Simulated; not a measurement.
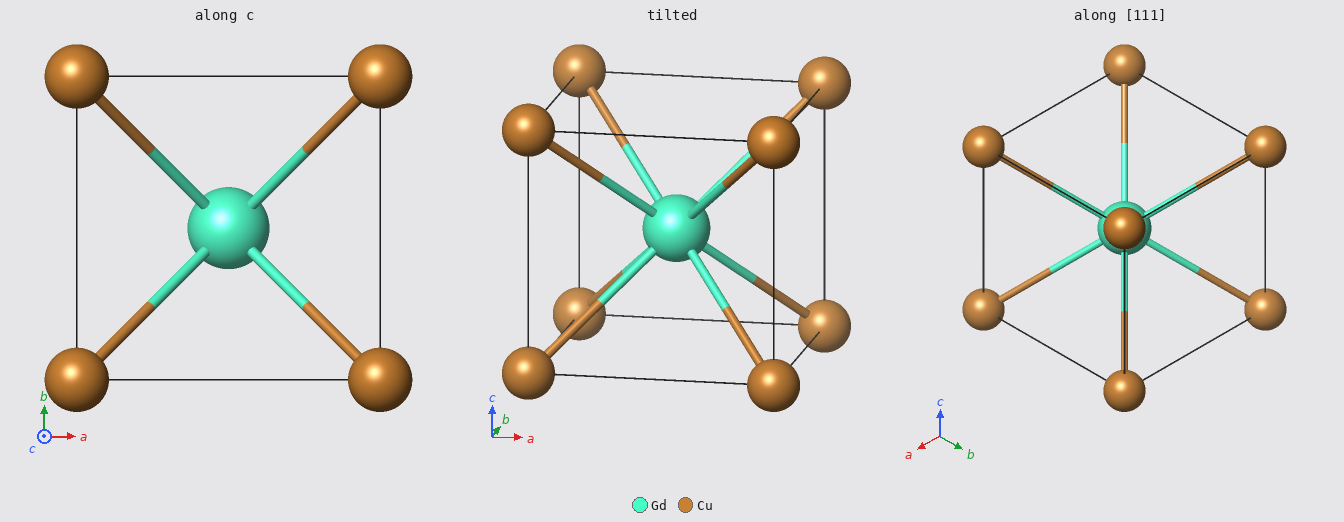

An orthographic ball-and-stick view of the structure, along the c axis, slightly off an axis and along [111]. The conventional unit cell is drawn as a box. Cell: a = 3.502 Å, b = 3.502 Å, c = 3.502 Å, α = 90.00°, β = 90.00°, γ = 90.00°.

The solid is GdCu. The atoms follow space group Pm-3m (No. 221); the Bravais lattice is primitive cubic. The structure type is caesium chloride (CsCl, B2) type. The cell has 2 atoms, namely 1 Gd, 1 Cu. The coordination shell of Gd holds eight Cu in a cubic arrangement at about 3.0 Å. Each Cu atom is coordinated by eight Gd in a cubic arrangement at about 3.0 Å. The bonds build a three-dimensional framework.

Starting structure: a structure as deposited in the Crystallography Open Database. Earlier steps of the study may have refined or changed the cell and positions. It went into a calculation with the program.

The run behind this (4 atoms in its input) needed 3.1 min of wall time on 2 threads of Arm Neoverse V1, with a peak memory of 1.1 GiB. The host was shared, and the program was a development build.
